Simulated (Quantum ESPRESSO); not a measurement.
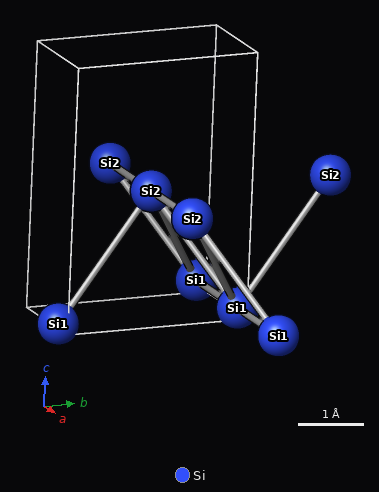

Fig. 1: The input geometry (ball-and-stick view of the cell of the calculation, set on other vectors, seen slightly off an axis; bonded neighbours outside the cell are drawn too; atoms are numbered from 1 in the order of the input). An atom can appear more than once, as a periodic image.

# Md calculation of Si

System: Si (P-1, 2 atoms in the cell).
Method: Kohn-Sham DFT of a periodic cell, PBE with D3(BJ) two-body, GBRV 1.5 PBEsol (Quantum ESPRESSO 7.5).

The structure derives from a Materials Project entry. The run did not end well.

**Input**
```
&CONTROL
  calculation = 'md'
  prefix = 'pwscf'
  outdir = './tmp'
  pseudo_dir = './pseudo'
  tprnfor = .true.
  disk_io = 'low'
  nstep = 20
  dt = 40
/
&SYSTEM
  ibrav = 0
  nat = 2
  ntyp = 1
  ecutwfc = 45
  ecutrho = 360
  nbnd = 9
  input_dft = 'pbe'
  occupations = 'smearing'
  smearing = 'mp'
  degauss = 0.01469973
  vdw_corr = 'grimme-d3'
  dftd3_version = 4
  dftd3_threebody = .false.
  nosym = .true.
/
&ELECTRONS
  conv_thr = 1d-08
  electron_maxstep = 80
  mixing_beta = 1.5
  mixing_ndim = 1
/
&IONS
  ion_temperature = 'rescaling'
  tempw = 300
  nraise = 5
  pot_extrapolation = 'second_order'
  wfc_extrapolation = 'second_order'
/
ATOMIC_SPECIES
Si    28.0850 si_pbesol_v1.uspp.F.UPF
CELL_PARAMETERS angstrom
   0.3256475900   -0.2218505600    2.7518787500
   1.1347548300   -1.8110954600   -1.0386248400
   2.5953610800    3.8442453100    0.1278990500
ATOMIC_POSITIONS crystal
Si     0.0375419000    0.9630044000    0.0359764900
Si     0.4624581000    0.0369956000    0.4640235100
K_POINTS automatic
10 13 6 0 0 0
```

Run as:
```bash
OMP_NUM_THREADS=1 pw.x -in pw.in > pw.out
```

**Output**
```
This program is part of the open-source Quantum ESPRESSO suite
     for quantum simulation of materials; please cite
         "P. Giannozzi et al., J. Phys.:Condens. Matter 21 395502 (2009);
         "P. Giannozzi et al., J. Phys.:Condens. Matter 29 465901 (2017);
         "P. Giannozzi et al., J. Chem. Phys. 152 154105 (2020);
          URL
     in publications or presentations arising from this work. More details at

     IMPORTANT: XC functional enforced from input :
     Exchange-correlation= PBE
                           (   1   4   3   4   0   0   0)
     Any further DFT definition will be discarded
     Please, verify this is what you really want

     G-vector sticks info
     --------------------
     sticks:   dense  smooth     PW     G-vecs:    dense   smooth      PW
     Sum         641     319    109                20875     7379    1483

     Using Slab Decomposition

     bravais-lattice index     =            0
     lattice parameter (alat)  =       5.2533  a.u.
     unit-cell volume          =     180.8184 (a.u.)^3
     number of atoms/cell      =            2
     number of atomic types    =            1
     number of electrons       =         8.00
     number of Kohn-Sham states=            9
     kinetic-energy cutoff     =      45.0000  Ry
     charge density cutoff     =     360.0000  Ry
     scf convergence threshold =      1.0E-08
     mixing beta               =       1.5000
     number of iterations used =            1  plain     mixing
     energy convergence thresh.=      0.0E+00
     force convergence thresh. =      0.0E+00
     Exchange-correlation= PBE
                           (   1   4   3   4   0   0   0)
     nstep                     =           20

     celldm(1)=   5.253337  celldm(2)=   0.000000  celldm(3)=   0.000000
     celldm(4)=   0.000000  celldm(5)=   0.000000  celldm(6)=   0.000000

     crystal axes: (cart. coord. in units of alat)
               a(1) = (   0.117142  -0.079804   0.989904 )
               a(2) = (   0.408193  -0.651486  -0.373613 )
               a(3) = (   0.933601   1.382849   0.046008 )

     reciprocal axes: (cart. coord. in units 2 pi/alat)
               b(1) = (  0.390215 -0.294728  0.940262 )
               b(2) = (  1.100510 -0.736677 -0.189620 )
               b(3) = (  0.540990  0.359074 -0.035071 )

     PseudoPot. # 1 for Si read from file:
     si_pbesol_v1.uspp.F.UPF
     Pseudo is Ultrasoft + core correction, Zval =  4.0
     Generated by new atomic code, or converted to UPF format
     Using radial grid of  899 points,  6 beta functions with:
                l(1) =   0
                l(2) =   0
                l(3) =   1
                l(4) =   1
                l(5) =   2
                l(6) =   2
     Q(r) pseudized with  8 coefficients,  rinner =    0.900   0.900   0.900
                                                       0.900   0.900

     atomic species   valence    mass     pseudopotential
     Si                4.00    28.08500     Si( 1.00)

     No symmetry found

   Cartesian axes

     site n.     atom                  positions (alat units)
         1        Si     tau(   1) = (   0.4310772  -0.5806296  -0.3209732  )
         2        Si     tau(   2) = (   0.5024874   0.5806663   0.4653156  )

     --------------------------------------------
     DFT-D3 Dispersion Correction (no 3-body):
     --------------------------------------------
       Reference C6 values for interpolation:

         atom   Coordination number   C6
         Si         0.000           635.71
         Si         0.951           540.53
         Si         1.944           466.25
         Si         2.941           443.01
         Si         3.868           299.55

       Values used:

         atom   Coordination number  R0_AB[au]  C6      C8
         Si         7.019            3.583    299.55  21425.58
         Si         7.019            3.583    299.55  21425.58

         Molecular C6 ( Ry / a.u.^6 ) =      1198.19

     number of k points=   392  Methfessel-Paxton smearing, width (Ry)=  0.0147

     Number of k-points >= 100: set verbosity='high' to print them.

     Dense  grid:    20875 G-vectors     FFT dimensions: (  32,  27,  54)

     Smooth grid:     7379 G-vectors     FFT dimensions: (  24,  20,  40)

     Initial potential from superposition of free atoms

     starting charge       7.9987, renormalised to       8.0000
     Starting wfcs are    8 randomized atomic wfcs +    1 random wfcs

     Self-consistent Calculation

     iteration #  1     ecut=    45.00 Ry     beta= 1.50
     Davidson diagonalization with overlap
     ethr =  1.00E-02,  avg # of iterations =  5.4

     Threshold (ethr) on eigenvalues was too large:
     Diagonalizing with lowered threshold

     Davidson diagonalization with overlap
     ethr =  5.12E-04,  avg # of iterations =  1.6

     total energy              =     -19.15518329 Ry
     estimated scf accuracy    <       0.04178689 Ry

     iteration #  2     ecut=    45.00 Ry     beta= 1.50
     Davidson diagonalization with overlap
     ethr =  5.22E-04,  avg # of iterations =  3.0

     total energy              =     -19.09002436 Ry
     estimated scf accuracy    <       0.34692407 Ry

     iteration #  3     ecut=    45.00 Ry     beta= 1.50
     Davidson diagonalization with overlap
     ethr =  5.22E-04,  avg # of iterations =  2.3

     total energy              =     -19.16462079 Ry
     estimated scf accuracy    <       0.00516694 Ry

     iteration #  4     ecut=    45.00 Ry     beta= 1.50
     Davidson diagonalization with overlap
     ethr =  6.46E-05,  avg # of iterations =  2.1

     total energy              =     -19.16544662 Ry
     estimated scf accuracy    <       0.00199680 Ry

     iteration #  5     ecut=    45.00 Ry     beta= 1.50
     Davidson diagonalization with overlap
     ethr =  2.50E-05,  avg # of iterations =  2.1

     total energy              =     -19.16401284 Ry
     estimated scf accuracy    <       0.00279807 Ry

     iteration #  6     ecut=    45.00 Ry     beta= 1.50
     Davidson diagonalization with overlap
     ethr =  2.50E-05,  avg # of iterations =  2.7

     total energy              =     -19.16383223 Ry
     estimated scf accuracy    <       0.00886585 Ry

     iteration #  7     ecut=    45.00 Ry     beta= 1.50
     Davidson diagonalization with overlap
     ethr =  2.50E-05,  avg # of iterations =  2.0

     total energy              =     -19.16534240 Ry
     estimated scf accuracy    <       0.00038796 Ry

     iteration #  8     ecut=    45.00 Ry     beta= 1.50
     Davidson diagonalization with overlap
     ethr =  4.85E-06,  avg # of iterations =  2.5

     total energy              =     -19.16499905 Ry
     estimated scf accuracy    <       0.00123190 Ry

     iteration #  9     ecut=    45.00 Ry     beta= 1.50
     Davidson diagonalization with overlap
     ethr =  4.85E-06,  avg # of iterations =  2.1

     total energy              =     -19.16517112 Ry
     estimated scf accuracy    <       0.00064150 Ry

     iteration # 10     ecut=    45.00 Ry     beta= 1.50
     Davidson diagonalization with overlap
     ethr =  4.85E-06,  avg # of iterations =  2.1

     total energy              =     -19.16534174 Ry
     estimated scf accuracy    <       0.00046611 Ry

     iteration # 11     ecut=    45.00 Ry     beta= 1.50
     Davidson diagonalization with overlap
     ethr =  4.85E-06,  avg # of iterations =  1.6

     total energy              =     -19.16527652 Ry
     estimated scf accuracy    <       0.00024818 Ry

     iteration # 12     ecut=    45.00 Ry     beta= 1.50
     Davidson diagonalization with overlap
     ethr =  3.10E-06,  avg # of iterations =  2.8

     total energy              =     -19.16489927 Ry
     estimated scf accuracy    <       0.00226723 Ry

     iteration # 13     ecut=    45.00 Ry     beta= 1.50
     Davidson diagonalization with overlap
     ethr =  3.10E-06,  avg # of iterations =  2.3

     total energy              =     -19.16535088 Ry
     estimated scf accuracy    <       0.00007580 Ry

     iteration # 14     ecut=    45.00 Ry     beta= 1.50
     Davidson diagonalization with overlap
     ethr =  9.47E-07,  avg # of iterations =  2.0

     total energy              =     -19.16532568 Ry
     estimated scf accuracy    <       0.00013178 Ry

     iteration # 15     ecut=    45.00 Ry     beta= 1.50
     Davidson diagonalization with overlap
     ethr =  9.47E-07,  avg # of iterations =  2.0

     total energy              =     -19.16529934 Ry
     estimated scf accuracy    <       0.00014820 Ry

     iteration # 16     ecut=    45.00 Ry     beta= 1.50
     Davidson diagonalization with overlap
     ethr =  9.47E-07,  avg # of iterations =  2.0

     total energy              =     -19.16533511 Ry
     estimated scf accuracy    <       0.00018916 Ry

     iteration # 17     ecut=    45.00 Ry     beta= 1.50
     Davidson diagonalization with overlap
     ethr =  9.47E-07,  avg # of iterations =  1.9

     total energy              =     -19.16534636 Ry
     estimated scf accuracy    <       0.00003782 Ry

     iteration # 18     ecut=    45.00 Ry     beta= 1.50
     Davidson diagonalization with overlap
     ethr =  4.73E-07,  avg # of iterations =  2.2

     total energy              =     -19.16527382 Ry
     estimated scf accuracy    <       0.00035543 Ry

     iteration # 19     ecut=    45.00 Ry     beta= 1.50
     Davidson diagonalization with overlap
     ethr =  4.73E-07,  avg # of iterations =  2.0

     total energy              =     -19.16535072 Ry
     estimated scf accuracy    <       0.00001911 Ry

     iteration # 20     ecut=    45.00 Ry     beta= 1.50
     Davidson diagonalization with overlap
     ethr =  2.39E-07,  avg # of iterations =  2.0

     total energy              =     -19.16535092 Ry
     estimated scf accuracy    <       0.00002261 Ry

     iteration # 21     ecut=    45.00 Ry     beta= 1.50
     Davidson diagonalization with overlap
     ethr =  2.39E-07,  avg # of iterations =  1.9

     total energy              =     -19.16534078 Ry
     estimated scf accuracy    <       0.00002985 Ry

     iteration # 22     ecut=    45.00 Ry     beta= 1.50
     Davidson diagonalization with overlap
     ethr =  2.39E-07,  avg # of iterations =  2.0

     total energy              =     -19.16534185 Ry
     estimated scf accuracy    <       0.00007695 Ry

     iteration # 23     ecut=    45.00 Ry     beta= 1.50
     Davidson diagonalization with overlap
     ethr =  2.39E-07,  avg # of iterations =  2.0

     total energy              =     -19.16534692 Ry
     estimated scf accuracy    <       0.00002151 Ry

     iteration # 24     ecut=    45.00 Ry     beta= 1.50
     Davidson diagonalization with overlap
     ethr =  2.39E-07,  avg # of iterations =  2.1

     total energy              =     -19.16530591 Ry
     estimated scf accuracy    <       0.00024225 Ry

     iteration # 25     ecut=    45.00 Ry     beta= 1.50
     Davidson diagonalization with overlap
     ethr =  2.39E-07,  avg # of iterations =  2.0

     total energy              =     -19.16534568 Ry
     estimated scf accuracy    <       0.00002721 Ry

     iteration # 26     ecut=    45.00 Ry     beta= 1.50
     Davidson diagonalization with overlap
     ethr =  2.39E-07,  avg # of iterations =  2.3

     total energy              =     -19.16530003 Ry
     estimated scf accuracy    <       0.00026089 Ry

     iteration # 27     ecut=    45.00 Ry     beta= 1.50
     Davidson diagonalization with overlap
     ethr =  2.39E-07,  avg # of iterations =  2.1

     total energy              =     -19.16533286 Ry
     estimated scf accuracy    <       0.00006408 Ry

     iteration # 28     ecut=    45.00 Ry     beta= 1.50
     Davidson diagonalization with overlap
     ethr =  2.39E-07,  avg # of iterations =  2.9

     total energy              =     -19.16525460 Ry
     estimated scf accuracy    <       0.00053164 Ry

     iteration # 29     ecut=    45.00 Ry     beta= 1.50
     Davidson diagonalization with overlap
     ethr =  2.39E-07,  avg # of iterations =  2.9

     total energy              =     -19.16529739 Ry
     estimated scf accuracy    <       0.00017091 Ry

     iteration # 30     ecut=    45.00 Ry     beta= 1.50
     Davidson diagonalization with overlap
     ethr =  2.39E-07,  avg # of iterations =  3.4

     total energy              =     -19.16500912 Ry
     estimated scf accuracy    <       0.00182946 Ry

     iteration # 31     ecut=    45.00 Ry     beta= 1.50
     Davidson diagonalization with overlap
     ethr =  2.39E-07,  avg # of iterations =  3.3

     total energy              =     -19.16522485 Ry
     estimated scf accuracy    <       0.00043173 Ry

     iteration # 32     ecut=    45.00 Ry     beta= 1.50
     Davidson diagonalization with overlap
     ethr =  2.39E-07,  avg # of iterations =  4.4

     total energy              =     -19.16456696 Ry
     estimated scf accuracy    <       0.00402269 Ry

     iteration # 33     ecut=    45.00 Ry     beta= 1.50
     Davidson diagonalization with overlap
     ethr =  2.39E-07,  avg # of iterations =  4.2

     total energy              =     -19.16491728 Ry
     estimated scf accuracy    <       0.00134075 Ry

     iteration # 34     ecut=    45.00 Ry     beta= 1.50
     Davidson diagonalization with overlap
     ethr =  2.39E-07,  avg # of iterations =  5.7

     total energy              =     -19.16321308 Ry
     estimated scf accuracy    <       0.01173663 Ry

     iteration # 35     ecut=    45.00 Ry     beta= 1.50
     Davidson diagonalization with overlap
     ethr =  2.39E-07,  avg # of iterations =  5.3

     total energy              =     -19.16420519 Ry
     estimated scf accuracy    <       0.00359487 Ry

     iteration # 36     ecut=    45.00 Ry     beta= 1.50
     Davidson diagonalization with overlap
     ethr =  2.39E-07,  avg # of iterations =  6.8

     total energy              =     -19.15785381 Ry
     estimated scf accuracy    <       0.03939548 Ry

     iteration # 37     ecut=    45.00 Ry     beta= 1.50
     Davidson diagonalization with overlap
     c_bands:  1 eigenvalues not converged
     c_bands:  1 eigenvalues not converged
     ethr =  2.39E-07,  avg # of iterations =  6.7

     total energy              =     -19.16257143 Ry
     estimated scf accuracy    <       0.00932925 Ry

     iteration # 38     ecut=    45.00 Ry     beta= 1.50
     Davidson diagonalization with overlap
     c_bands:  1 eigenvalues not converged
     c_bands:  1 eigenvalues not converged
     ethr =  2.39E-07,  avg # of iterations =  7.7

     total energy              =     -19.14985224 Ry
     estimated scf accuracy    <       0.08004761 Ry

     iteration # 39     ecut=    45.00 Ry     beta= 1.50
     Davidson diagonalization with overlap
     ethr =  2.39E-07,  avg # of iterations =  7.8

     total energy              =     -19.15565496 Ry
     estimated scf accuracy    <       0.02919808 Ry

     iteration # 40     ecut=    45.00 Ry     beta= 1.50
     Davidson diagonalization with overlap
     c_bands:  1 eigenvalues not converged
     ethr =  2.39E-07,  avg # of iterations =  9.0

     total energy              =     -19.11962143 Ry
     estimated scf accuracy    <       0.25403613 Ry

     iteration # 41     ecut=    45.00 Ry     beta= 1.50
     Davidson diagonalization with overlap
     c_bands:  1 eigenvalues not converged
     c_bands:  1 eigenvalues not converged
     ethr =  2.39E-07,  avg # of iterations =  8.7

     total energy              =     -19.14321303 Ry
     estimated scf accuracy    <       0.07088163 Ry

     iteration # 42     ecut=    45.00 Ry     beta= 1.50
     Davidson diagonalization with overlap
     c_bands:  1 eigenvalues not converged
     ethr =  2.39E-07,  avg # of iterations = 10.1

     total energy              =     -19.01616076 Ry
     estimated scf accuracy    <       0.77129627 Ry

     iteration # 43     ecut=    45.00 Ry     beta= 1.50
     Davidson diagonalization with overlap
     c_bands:  1 eigenvalues not converged
     c_bands:  1 eigenvalues not converged
     ethr =  2.39E-07,  avg # of iterations = 10.3

     total energy              =     -19.11168395 Ry
     estimated scf accuracy    <       0.18037148 Ry

     iteration # 44     ecut=    45.00 Ry     beta= 1.50
     Davidson diagonalization with overlap
     c_bands:  1 eigenvalues not converged
     c_bands:  1 eigenvalues not converged
     c_bands:  1 eigenvalues not converged
     c_bands:  1 eigenvalues not converged
     c_bands:  1 eigenvalues not converged
     c_bands:  1 eigenvalues not converged
     ethr =  2.39E-07,  avg # of iterations = 11.2

     total energy              =     -18.91539464 Ry
     estimated scf accuracy    <       1.34305359 Ry

     iteration # 45     ecut=    45.00 Ry     beta= 1.50
     Davidson diagonalization with overlap
     c_bands:  1 eigenvalues not converged
     c_bands:  1 eigenvalues not converged
     c_bands:  1 eigenvalues not converged
     c_bands:  1 eigenvalues not converged
     c_bands:  1 eigenvalues not converged
     ethr =  2.39E-07,  avg # of iterations = 11.0

     total energy              =     -18.98712391 Ry
     estimated scf accuracy    <       0.51580891 Ry

     iteration # 46     ecut=    45.00 Ry     beta= 1.50
     Davidson diagonalization with overlap
     c_bands:  1 eigenvalues not converged
     c_bands:  1 eigenvalues not converged
     c_bands:  1 eigenvalues not converged
     c_bands:  1 eigenvalues not converged
     c_bands:  1 eigenvalues not converged
     c_bands:  1 eigenvalues not converged
     c_bands:  1 eigenvalues not converged
     c_bands:  1 eigenvalues not converged
```

**Outcome**

| quantity | value |
| --- | --- |
| outcome | stopped at the time limit |
| space group (tolerance 0.01 Å) | P-1 (2) |
| hardware | 1 thread of Intel Xeon (Sapphire Rapids), 16 GiB of memory available, shared host |
| wall time | 3.3 min |
| peak memory | 0.15 GiB |

**Diagnosis**

Some settings of this run were drawn to be unusual or wrong (mixing_beta set to 1.5; mixing_ndim set to 1). The run was cut off by its time limit, so the output is incomplete. Further notes kept with the run: potentials made for another functional. Notes on the run: eigenvalues not converged. Points of doubt noted for this run: potentials made for another functional.
